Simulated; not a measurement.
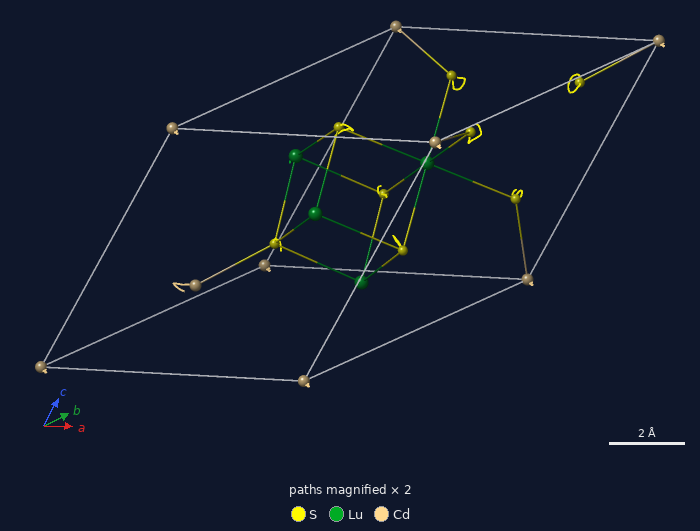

Molecular dynamics of a 14-atom cell of Lu2CdS4 (set up in Fd-3m), of which 114 fs are on record. Lines trace each atom's path, in the colour of its element; spheres stand at the starting positions. The excursions are magnified 2 times. Seen from a free direction in the reduced simulation cell.

Method: DFT, PAW plane waves, PBE. Run with plane-wave cutoff 420 eV; k-point mesh 3 × 3 × 3; Fermi-Dirac smearing 0.05 eV; Langevin thermostat (NVT); set temperature 600 K; time step 3 fs.

Describe the motion.

In the second half of the run the atoms are, in the root-mean-square, this far from where they began (common drift taken out): Cd 0.20 Å, S 0.15 Å, Lu 0.07 Å. The run lasts only 114 fs, too short to tell vibration from diffusion. The run was cut off by its time limit after 38 steps.

Run time: the run behind this (14 atoms in its input) was stopped at its time limit after 40 min of wall time on 2 threads (processor not recorded). The program was a development build.
